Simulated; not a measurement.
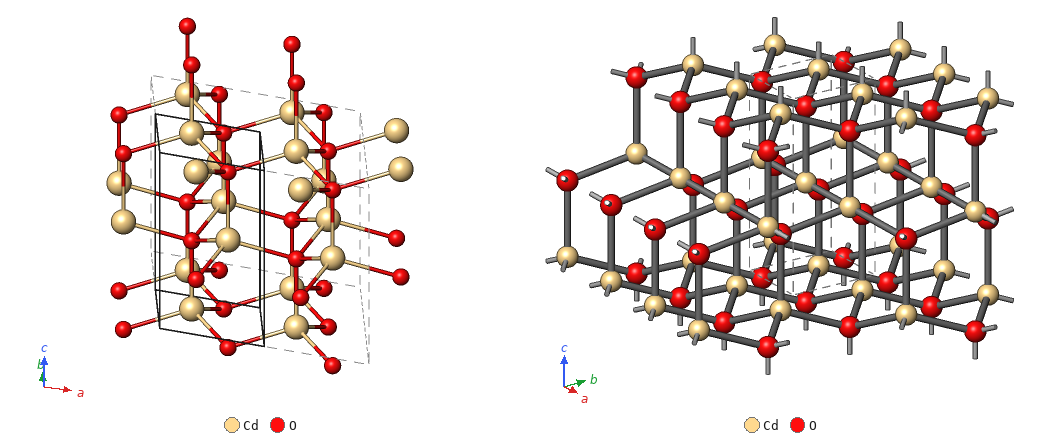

Left: the structure. Right: its underlying net. Nodes are coloured by element. Short stubs are edges that leave the cut-out.

CdO (space group P6_3mc, No. 186): the input geometry of an electronic-structure calculation (not necessarily at equilibrium).

Bonds are taken as Cd–O below 2.5 Å; no other contact counts. The graph is simplified in the usual way: terminal and isolated atoms are pruned, two-connected atoms become edges.

The result is a uninodal 4-connected, three-periodic net: Cd and O are 4-connected nodes. It is the lon net, known from lonsdaleite, wurtzite and tridymite. It is a single net, without interpenetration.

```csv
node,links,point symbol,coordination sequence
Cd and O,4,6⁶,4 12 25 44 67
```

The LDA cell relaxation behind this (4 atoms in its input) was stopped at its time limit after 2.3 min of wall time on one thread (processor not recorded). The program was a development build.
